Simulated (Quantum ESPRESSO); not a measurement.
Electronic-structure run of PbO (part 1 of 3)

PbO (P4/nmm, 4 atoms in the cell), computed with Kohn-Sham DFT of a periodic cell, r2SCAN, SG15 PBE 1.2, no spin polarisation (Quantum ESPRESSO 7.5).

The structure derives from an entry of the Crystallography Open Database.

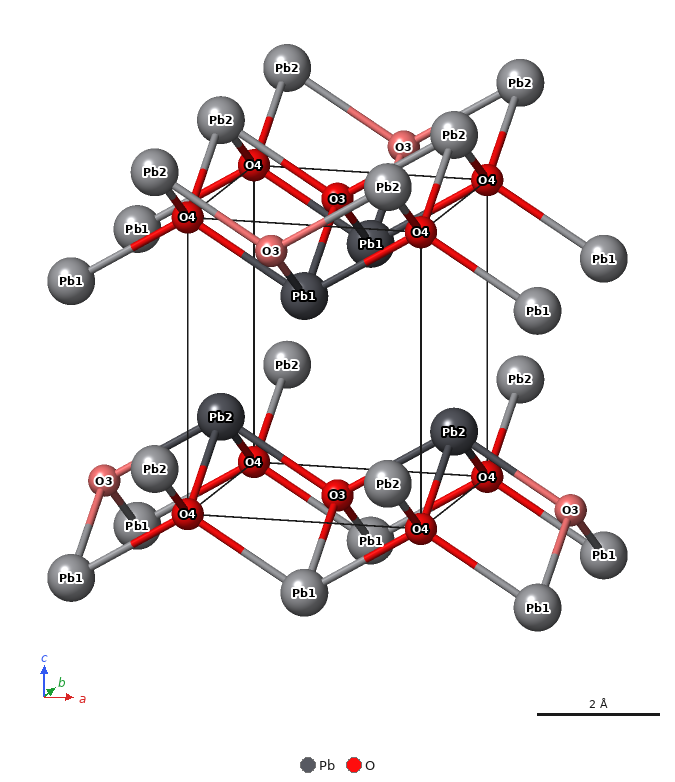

Figure 1. The structure (ball-and-stick view of the cell of the calculation, seen slightly off an axis; neighbours outside the cell are drawn fainter; atoms are numbered from 1 in the order of the input). An atom can appear more than once, as a periodic image.

**The input**
```
&CONTROL
  calculation = 'scf'
  prefix = 'pwscf'
  outdir = './tmp'
  pseudo_dir = './pseudo'
  tprnfor = .true.
  tstress = .true.
  disk_io = 'low'
/
&SYSTEM
  ibrav = 0
  celldm(1) = 8
  nat = 4
  ntyp = 2
  ecutwfc = 88
  nbnd = 28
  input_dft = 'r2scan'
  occupations = 'smearing'
  smearing = 'fd'
  degauss = 0.00367493
  nosym = .true.
/
&ELECTRONS
  conv_thr = 1d-08
  electron_maxstep = 120
  mixing_beta = 0.5
/
ATOMIC_SPECIES
Pb   207.2000 Pb_ONCV_PBE-1.2.upf
O     15.9990 O_ONCV_PBE-1.2.upf
CELL_PARAMETERS alat
  0.9425009046571   0.0000000000000   0.0000000000000
  0.0000000000000   0.9425009046571   0.0000000000000
  0.0000000000000   0.0000000000000   1.1834409855469
ATOMIC_POSITIONS crystal
Pb     0.5000000000    0.0000000000    0.7600000000
Pb     0.0000000000    0.5000000000    0.2400000000
O      0.5000000000    0.5000000000    0.0000000000
O      0.0000000000    0.0000000000    0.0000000000
K_POINTS automatic
6 6 5 0 0 0
```

**File bands.in**
```
&CONTROL
  calculation = 'bands'
  prefix = 'pwscf'
  outdir = './tmp'
  pseudo_dir = './pseudo'
  disk_io = 'low'
  verbosity = 'high'
/
&SYSTEM
  ibrav = 0
  celldm(1) = 8
  nat = 4
  ntyp = 2
  ecutwfc = 88
  nbnd = 28
  input_dft = 'r2scan'
  occupations = 'smearing'
  smearing = 'fd'
  degauss = 0.00367493
  nosym = .true.
/
&ELECTRONS
  conv_thr = 1d-08
  electron_maxstep = 120
  mixing_beta = 0.5
  diago_full_acc = .true.
  startingwfc = 'random'
/
ATOMIC_SPECIES
Pb   207.2000 Pb_ONCV_PBE-1.2.upf
O     15.9990 O_ONCV_PBE-1.2.upf
CELL_PARAMETERS alat
  0.9425009046571   0.0000000000000   0.0000000000000
  0.0000000000000   0.9425009046571   0.0000000000000
  0.0000000000000   0.0000000000000   1.1834409855469
ATOMIC_POSITIONS crystal
Pb     0.5000000000    0.0000000000    0.7600000000
Pb     0.0000000000    0.5000000000    0.2400000000
O      0.5000000000    0.5000000000    0.0000000000
O      0.0000000000    0.0000000000    0.0000000000
K_POINTS crystal
60
 0.0000000000  0.0000000000  0.0000000000 1
 0.0000000000  0.0833333333  0.0000000000 1
 0.0000000000  0.1666666667  0.0000000000 1
 0.0000000000  0.2500000000  0.0000000000 1
 0.0000000000  0.3333333333  0.0000000000 1
 0.0000000000  0.4166666667  0.0000000000 1
 0.0000000000  0.5000000000  0.0000000000 1
 0.0833333333  0.5000000000  0.0000000000 1
 0.1666666667  0.5000000000  0.0000000000 1
 0.2500000000  0.5000000000  0.0000000000 1
 0.3333333333  0.5000000000  0.0000000000 1
 0.4166666667  0.5000000000  0.0000000000 1
 0.5000000000  0.5000000000  0.0000000000 1
 0.4375000000  0.4375000000  0.0000000000 1
 0.3750000000  0.3750000000  0.0000000000 1
 0.3125000000  0.3125000000  0.0000000000 1
 0.2500000000  0.2500000000  0.0000000000 1
 0.1875000000  0.1875000000  0.0000000000 1
 0.1250000000  0.1250000000  0.0000000000 1
 0.0625000000  0.0625000000  0.0000000000 1
 0.0000000000  0.0000000000  0.0000000000 1
 0.0000000000  0.0000000000  0.1250000000 1
 0.0000000000  0.0000000000  0.2500000000 1
 0.0000000000  0.0000000000  0.3750000000 1
 0.0000000000  0.0000000000  0.5000000000 1
 0.0000000000  0.0833333333  0.5000000000 1
 0.0000000000  0.1666666667  0.5000000000 1
 0.0000000000  0.2500000000  0.5000000000 1
 0.0000000000  0.3333333333  0.5000000000 1
 0.0000000000  0.4166666667  0.5000000000 1
 0.0000000000  0.5000000000  0.5000000000 1
 0.0833333333  0.5000000000  0.5000000000 1
 0.1666666667  0.5000000000  0.5000000000 1
 0.2500000000  0.5000000000  0.5000000000 1
 0.3333333333  0.5000000000  0.5000000000 1
 0.4166666667  0.5000000000  0.5000000000 1
 0.5000000000  0.5000000000  0.5000000000 1
 0.4500000000  0.4500000000  0.5000000000 1
 0.4000000000  0.4000000000  0.5000000000 1
 0.3500000000  0.3500000000  0.5000000000 1
 0.3000000000  0.3000000000  0.5000000000 1
 0.2500000000  0.2500000000  0.5000000000 1
 0.2000000000  0.2000000000  0.5000000000 1
 0.1500000000  0.1500000000  0.5000000000 1
 0.1000000000  0.1000000000  0.5000000000 1
 0.0500000000  0.0500000000  0.5000000000 1
 0.0000000000  0.0000000000  0.5000000000 1
 0.0000000000  0.5000000000  0.0000000000 1
 0.0000000000  0.5000000000  0.0833333333 1
 0.0000000000  0.5000000000  0.1666666667 1
 0.0000000000  0.5000000000  0.2500000000 1
 0.0000000000  0.5000000000  0.3333333333 1
 0.0000000000  0.5000000000  0.4166666667 1
 0.0000000000  0.5000000000  0.5000000000 1
 0.5000000000  0.5000000000  0.0000000000 1
 0.5000000000  0.5000000000  0.1000000000 1
 0.5000000000  0.5000000000  0.2000000000 1
 0.5000000000  0.5000000000  0.3000000000 1
 0.5000000000  0.5000000000  0.4000000000 1
 0.5000000000  0.5000000000  0.5000000000 1
```

Command:
```bash
OMP_NUM_THREADS=1 mpirun -n 4 pw.x -nk 2 -in pw.in > pw.out
OMP_NUM_THREADS=1 mpirun -n 4 pw.x -nk 4 -in bands.in > bands.out
```

**The program's output**
```
This program is part of the open-source Quantum ESPRESSO suite
     for quantum simulation of materials; please cite
         "P. Giannozzi et al., J. Phys.:Condens. Matter 21 395502 (2009);
         "P. Giannozzi et al., J. Phys.:Condens. Matter 29 465901 (2017);
         "P. Giannozzi et al., J. Chem. Phys. 152 154105 (2020);
          URL
     in publications or presentations arising from this work. More details at

     IMPORTANT: XC functional enforced from input :
     Exchange-correlation= R2SCAN
                           (   0   0   0   0   0 497 498)
     Any further DFT definition will be discarded
     Please, verify this is what you really want

     K-points division:     npool     =       2
     Subspace diagonalization in iterative solution of the eigenvalue problem:
     a serial algorithm will be used

     --------------------
     sticks:   dense  smooth     PW     G-vecs:    dense   smooth      PW
     Min         798     798    220                29990    29990    4571
     Max         799     799    221                29991    29991    4572
     Sum        1597    1597    441                59981    59981    9143

     Using Slab Decomposition

     bravais-lattice index     =            0
     lattice parameter (alat)  =       8.0000  a.u.
     unit-cell volume          =     538.2451 (a.u.)^3
     number of atoms/cell      =            4
     number of atomic types    =            2
     number of electrons       =        40.00
     number of Kohn-Sham states=           28
     kinetic-energy cutoff     =      88.0000  Ry
     charge density cutoff     =     352.0000  Ry
     scf convergence threshold =      1.0E-08
     mixing beta               =       0.5000
     number of iterations used =            8  plain     mixing
     Exchange-correlation= R2SCAN
                           (   0   0   0   0   0 497 498)

     celldm(1)=   8.000000  celldm(2)=   0.000000  celldm(3)=   0.000000
     celldm(4)=   0.000000  celldm(5)=   0.000000  celldm(6)=   0.000000

     crystal axes: (cart. coord. in units of alat)
               a(1) = (   0.942501   0.000000   0.000000 )
               a(2) = (   0.000000   0.942501   0.000000 )
               a(3) = (   0.000000   0.000000   1.183441 )

     reciprocal axes: (cart. coord. in units 2 pi/alat)
               b(1) = (  1.061007  0.000000  0.000000 )
               b(2) = (  0.000000  1.061007  0.000000 )
               b(3) = (  0.000000  0.000000  0.844994 )

     PseudoPot. # 1 for Pb read from file:
     Pb_ONCV_PBE-1.2.upf
     Pseudo is Norm-conserving, Zval = 14.0
     Generated using ONCVPSP code by D. R. Hamann
     Using radial grid of  602 points,  8 beta functions with:
                l(1) =   0
                l(2) =   0
                l(3) =   1
                l(4) =   1
                l(5) =   2
                l(6) =   2
                l(7) =   3
                l(8) =   3

     PseudoPot. # 2 for O  read from file:
     O_ONCV_PBE-1.2.upf
     Pseudo is Norm-conserving, Zval =  6.0
     Generated using ONCVPSP code by D. R. Hamann
     Using radial grid of  602 points,  4 beta functions with:
                l(1) =   0
                l(2) =   0
                l(3) =   1
                l(4) =   1

     atomic species   valence    mass     pseudopotential
     Pb               14.00   207.20000     Pb( 1.00)
     O                 6.00    15.99900     O ( 1.00)

     No symmetry found

   Cartesian axes

     site n.     atom                  positions (alat units)
         1        Pb     tau(   1) = (   0.4712505   0.0000000   0.8994151  )
         2        Pb     tau(   2) = (   0.0000000   0.4712505   0.2840258  )
         3        O      tau(   3) = (   0.4712505   0.4712505   0.0000000  )
         4        O      tau(   4) = (   0.0000000   0.0000000   0.0000000  )

     number of k points=    92  Fermi-Dirac smearing, width (Ry)=  0.0037
                       cart. coord. in units 2pi/alat
        k(    1) = (   0.0000000   0.0000000   0.0000000), wk =   0.0111111
        k(    2) = (   0.0000000   0.0000000   0.1689987), wk =   0.0222222
        k(    3) = (   0.0000000   0.0000000   0.3379974), wk =   0.0222222
        k(    4) = (   0.0000000   0.1768345   0.0000000), wk =   0.0222222
        k(    5) = (   0.0000000   0.1768345   0.1689987), wk =   0.0222222
        k(    6) = (   0.0000000   0.1768345   0.3379974), wk =   0.0222222
        k(    7) = (   0.0000000   0.1768345  -0.3379974), wk =   0.0222222
        k(    8) = (   0.0000000   0.1768345  -0.1689987), wk =   0.0222222
        k(    9) = (   0.0000000   0.3536690   0.0000000), wk =   0.0222222
        k(   10) = (   0.0000000   0.3536690   0.1689987), wk =   0.0222222
        k(   11) = (   0.0000000   0.3536690   0.3379974), wk =   0.0222222
        k(   12) = (   0.0000000   0.3536690  -0.3379974), wk =   0.0222222
        k(   13) = (   0.0000000   0.3536690  -0.1689987), wk =   0.0222222
        k(   14) = (   0.0000000  -0.5305035   0.0000000), wk =   0.0111111
        k(   15) = (   0.0000000  -0.5305035   0.1689987), wk =   0.0222222
        k(   16) = (   0.0000000  -0.5305035   0.3379974), wk =   0.0222222
        k(   17) = (   0.1768345   0.0000000   0.0000000), wk =   0.0222222
        k(   18) = (   0.1768345   0.0000000   0.1689987), wk =   0.0222222
        k(   19) = (   0.1768345   0.0000000   0.3379974), wk =   0.0222222
        k(   20) = (   0.1768345   0.0000000  -0.3379974), wk =   0.0222222
        k(   21) = (   0.1768345   0.0000000  -0.1689987), wk =   0.0222222
        k(   22) = (   0.1768345   0.1768345   0.0000000), wk =   0.0222222
        k(   23) = (   0.1768345   0.1768345   0.1689987), wk =   0.0222222
        k(   24) = (   0.1768345   0.1768345   0.3379974), wk =   0.0222222
        k(   25) = (   0.1768345   0.1768345  -0.3379974), wk =   0.0222222
        k(   26) = (   0.1768345   0.1768345  -0.1689987), wk =   0.0222222
        k(   27) = (   0.1768345   0.3536690   0.0000000), wk =   0.0222222
        k(   28) = (   0.1768345   0.3536690   0.1689987), wk =   0.0222222
        k(   29) = (   0.1768345   0.3536690   0.3379974), wk =   0.0222222
        k(   30) = (   0.1768345   0.3536690  -0.3379974), wk =   0.0222222
        k(   31) = (   0.1768345   0.3536690  -0.1689987), wk =   0.0222222
        k(   32) = (   0.1768345  -0.5305035   0.0000000), wk =   0.0222222
        k(   33) = (   0.1768345  -0.5305035   0.1689987), wk =   0.0222222
        k(   34) = (   0.1768345  -0.5305035   0.3379974), wk =   0.0222222
        k(   35) = (   0.1768345  -0.5305035  -0.3379974), wk =   0.0222222
        k(   36) = (   0.1768345  -0.5305035  -0.1689987), wk =   0.0222222
        k(   37) = (   0.1768345  -0.3536690   0.0000000), wk =   0.0222222
        k(   38) = (   0.1768345  -0.3536690   0.1689987), wk =   0.0222222
        k(   39) = (   0.1768345  -0.3536690   0.3379974), wk =   0.0222222
        k(   40) = (   0.1768345  -0.3536690  -0.3379974), wk =   0.0222222
        k(   41) = (   0.1768345  -0.3536690  -0.1689987), wk =   0.0222222
        k(   42) = (   0.1768345  -0.1768345   0.0000000), wk =   0.0222222
        k(   43) = (   0.1768345  -0.1768345   0.1689987), wk =   0.0222222
        k(   44) = (   0.1768345  -0.1768345   0.3379974), wk =   0.0222222
        k(   45) = (   0.1768345  -0.1768345  -0.3379974), wk =   0.0222222
        k(   46) = (   0.1768345  -0.1768345  -0.1689987), wk =   0.0222222
        k(   47) = (   0.3536690   0.0000000   0.0000000), wk =   0.0222222
        k(   48) = (   0.3536690   0.0000000   0.1689987), wk =   0.0222222
        k(   49) = (   0.3536690   0.0000000   0.3379974), wk =   0.0222222
        k(   50) = (   0.3536690   0.0000000  -0.3379974), wk =   0.0222222
        k(   51) = (   0.3536690   0.0000000  -0.1689987), wk =   0.0222222
        k(   52) = (   0.3536690   0.1768345   0.0000000), wk =   0.0222222
        k(   53) = (   0.3536690   0.1768345   0.1689987), wk =   0.0222222
        k(   54) = (   0.3536690   0.1768345   0.3379974), wk =   0.0222222
        k(   55) = (   0.3536690   0.1768345  -0.3379974), wk =   0.0222222
        k(   56) = (   0.3536690   0.1768345  -0.1689987), wk =   0.0222222
        k(   57) = (   0.3536690   0.3536690   0.0000000), wk =   0.0222222
        k(   58) = (   0.3536690   0.3536690   0.1689987), wk =   0.0222222
        k(   59) = (   0.3536690   0.3536690   0.3379974), wk =   0.0222222
        k(   60) = (   0.3536690   0.3536690  -0.3379974), wk =   0.0222222
        k(   61) = (   0.3536690   0.3536690  -0.1689987), wk =   0.0222222
        k(   62) = (   0.3536690  -0.5305035   0.0000000), wk =   0.0222222
        k(   63) = (   0.3536690  -0.5305035   0.1689987), wk =   0.0222222
        k(   64) = (   0.3536690  -0.5305035   0.3379974), wk =   0.0222222
        k(   65) = (   0.3536690  -0.5305035  -0.3379974), wk =   0.0222222
        k(   66) = (   0.3536690  -0.5305035  -0.1689987), wk =   0.0222222
        k(   67) = (   0.3536690  -0.3536690   0.0000000), wk =   0.0222222
        k(   68) = (   0.3536690  -0.3536690   0.1689987), wk =   0.0222222
        k(   69) = (   0.3536690  -0.3536690   0.3379974), wk =   0.0222222
        k(   70) = (   0.3536690  -0.3536690  -0.3379974), wk =   0.0222222
        k(   71) = (   0.3536690  -0.3536690  -0.1689987), wk =   0.0222222
        k(   72) = (   0.3536690  -0.1768345   0.0000000), wk =   0.0222222
        k(   73) = (   0.3536690  -0.1768345   0.1689987), wk =   0.0222222
        k(   74) = (   0.3536690  -0.1768345   0.3379974), wk =   0.0222222
        k(   75) = (   0.3536690  -0.1768345  -0.3379974), wk =   0.0222222
        k(   76) = (   0.3536690  -0.1768345  -0.1689987), wk =   0.0222222
        k(   77) = (  -0.5305035   0.0000000   0.0000000), wk =   0.0111111
        k(   78) = (  -0.5305035   0.0000000   0.1689987), wk =   0.0222222
        k(   79) = (  -0.5305035   0.0000000   0.3379974), wk =   0.0222222
        k(   80) = (  -0.5305035   0.1768345   0.0000000), wk =   0.0222222
        k(   81) = (  -0.5305035   0.1768345   0.1689987), wk =   0.0222222
        k(   82) = (  -0.5305035   0.1768345   0.3379974), wk =   0.0222222
        k(   83) = (  -0.5305035   0.1768345  -0.3379974), wk =   0.0222222
        k(   84) = (  -0.5305035   0.1768345  -0.1689987), wk =   0.0222222
        k(   85) = (  -0.5305035   0.3536690   0.0000000), wk =   0.0222222
        k(   86) = (  -0.5305035   0.3536690   0.1689987), wk =   0.0222222
        k(   87) = (  -0.5305035   0.3536690   0.3379974), wk =   0.0222222
        k(   88) = (  -0.5305035   0.3536690  -0.3379974), wk =   0.0222222
        k(   89) = (  -0.5305035   0.3536690  -0.1689987), wk =   0.0222222
        k(   90) = (  -0.5305035  -0.5305035   0.0000000), wk =   0.0111111
        k(   91) = (  -0.5305035  -0.5305035   0.1689987), wk =   0.0222222
        k(   92) = (  -0.5305035  -0.5305035   0.3379974), wk =   0.0222222

     Dense  grid:    59981 G-vectors     FFT dimensions: (  45,  45,  60)

     WARNING: libxc functional with ID  497 depends
      on external parameters: check the user_guide of
      QE if you need to modify them or to check their
      default values.

     WARNING: libxc functional with ID  498 depends
      on external parameters: check the user_guide of
      QE if you need to modify them or to check their
      default values.

     Initial potential from superposition of free atoms

     starting charge      39.7940, renormalised to      40.0000
     Starting wfcs are random

     Self-consistent Calculation

     iteration #  1     ecut=    88.00 Ry     beta= 0.50
     Davidson diagonalization with overlap
     ethr =  1.00E-02,  avg # of iterations =  9.2

     total energy              =    -287.89426927 Ry
     estimated scf accuracy    <      48.61341783 Ry

     iteration #  2     ecut=    88.00 Ry     beta= 0.50
     Davidson diagonalization with overlap
     ethr =  1.00E-02,  avg # of iterations =  1.5

     total energy              =    -287.93425668 Ry
     estimated scf accuracy    <       9.55522529 Ry

     iteration #  3     ecut=    88.00 Ry     beta= 0.50
     Davidson diagonalization with overlap
     ethr =  1.00E-02,  avg # of iterations =  1.7

     total energy              =    -288.20309830 Ry
     estimated scf accuracy    <      10.16171550 Ry

     iteration #  4     ecut=    88.00 Ry     beta= 0.50
     Davidson diagonalization with overlap
     ethr =  1.00E-02,  avg # of iterations =  1.0

     total energy              =    -288.43234319 Ry
     estimated scf accuracy    <       0.05072538 Ry

     iteration #  5     ecut=    88.00 Ry     beta= 0.50
     Davidson diagonalization with overlap
     ethr =  1.27E-04,  avg # of iterations =  2.0

     total energy              =    -288.43696938 Ry
     estimated scf accuracy    <       0.00436728 Ry

     iteration #  6     ecut=    88.00 Ry     beta= 0.50
     Davidson diagonalization with overlap
     ethr =  1.09E-05,  avg # of iterations =  3.2

     total energy              =    -288.43763522 Ry
     estimated scf accuracy    <       0.00335691 Ry

     iteration #  7     ecut=    88.00 Ry     beta= 0.50
     Davidson diagonalization with overlap
     ethr =  8.39E-06,  avg # of iterations =  1.0

     total energy              =    -288.43764534 Ry
     estimated scf accuracy    <       0.00067578 Ry

     iteration #  8     ecut=    88.00 Ry     beta= 0.50
     Davidson diagonalization with overlap
     ethr =  1.69E-06,  avg # of iterations =  1.2

     total energy              =    -288.43765751 Ry
     estimated scf accuracy    <       0.00007344 Ry
```

Run time: the r2SCAN band structure behind this (4 atoms in its input) took 5.5 min of wall time on 4 MPI ranks of Intel Xeon Platinum 8375C (Ice Lake). The host was shared with other jobs, which can slow a run.
